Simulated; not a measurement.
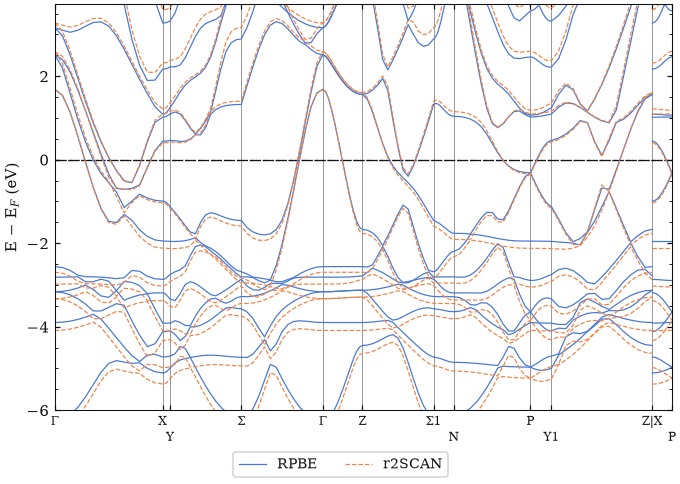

Band structures of PdBi$_{2}$, space group I4/mmm (No. 139), 3 atoms in the primitive cell (a = 3.362 Å, c = 12.983 Å (tetragonal axes)), by two methods on the same cell. Each is counted from its own Fermi level.

What changes from one method to the other?

Both give a metal. Levels within 1 eV of the Fermi level in either run differ by 0.04 eV on average and by 0.11 eV at most (between Γ and X). Filled levels 1 to 5 eV under it lie 0.17 eV deeper on average in r2SCAN than in RPBE.

Settings. RPBE: built-in PAW, no spin polarisation, no spin-orbit coupling, 11×11×11 k mesh, 420 eV cutoff, Fermi-Dirac smearing of 0.05 eV. r2SCAN: built-in PAW, no spin polarisation, no spin-orbit coupling, 11×11×11 k mesh, 500 eV cutoff, Fermi-Dirac smearing of 0.05 eV.

In reduced coordinates of the cell that was run, X is (0, 0, 0.5), Y is (−0.034, 0.034, 0.5), Σ is (−0.267, 0.267, 0.267), Z is (0.5, 0.5, −0.5), Σ1 is (0.267, 0.733, −0.267), N is (0, 0.5, 0), P is (0.25, 0.25, 0.25) and Y1 is (0.5, 0.5, −0.034). Bands are joined in order of energy. The cell is at 5 GPa in RPBE and 1 GPa in r2SCAN. Spin-orbit coupling is left out, which matters for Bi. The PAW data sets were made with another functional.

Wall times with 3 atoms in the input: RPBE band structure, 12 s on 2 threads of Arm Neoverse V1; r2SCAN band structure, 15 s on 2 threads of Intel Xeon Platinum 8488C (Sapphire Rapids). This isn't a like-for-like benchmark. The hosts were shared, so the times are rough. The program was a development build.
